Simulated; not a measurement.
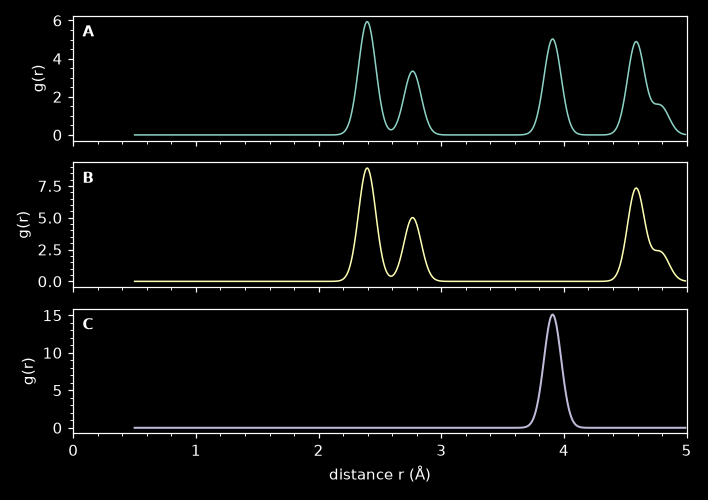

Calculated partial radial distribution functions of AlNi3, each distance broadened by a Gaussian of σ = 0.07 Å. Structure used: the end point of a relaxation with DFT LDA, scalar-relativistic, plane waves, PAW.

```xyz
16
Lattice="5.5359 0.0000 0.0000 0.0000 5.5359 0.0000 0.0000 0.0000 5.5359" Properties=species:S:1:pos:R:3 pbc="T T T"
Al    2.7680    0.0000    0.0000
Ni    1.3840    4.1520    4.1520
Ni    0.0000    0.0000    0.0000
Ni    1.3840    1.3840    4.1520
Al    2.7680    2.7680    2.7680
Ni    1.3840    1.3840    1.3840
Ni    0.0000    2.7680    2.7680
Ni    1.3840    4.1520    1.3840
Al    0.0000    0.0000    2.7680
Ni    4.1520    4.1520    1.3840
Ni    2.7680    0.0000    2.7680
Ni    4.1520    1.3840    1.3840
Al    0.0000    2.7680    0.0000
Ni    4.1520    1.3840    4.1520
Ni    2.7680    2.7680    0.0000
Ni    4.1520    4.1520    4.1520
```

**Assign each lettered curve to its atom pair.**

panel A is Ni–Ni (first distance 2.40 Å); panel B is Al–Ni (first distance 2.40 Å); panel C is Al–Al (first distance 3.91 Å).

**Tabulate the first and second shells, merging distances less than 0.12 Å apart and averaging over sites.**

```tsv
pair	first shell (Å)	neighbours in it	second shell (Å)	neighbours in the second
Ni–Ni	2.40	5.33 Ni per Ni	2.77	4
Al–Ni	2.40	8 Ni per Al	2.77	6
Al–Al	3.91	12 Al per Al	beyond the range	–
```

The LDA cell relaxation behind this (4 atoms in its input) took 25 s of wall time on one thread (processor not recorded). The program was a development build.
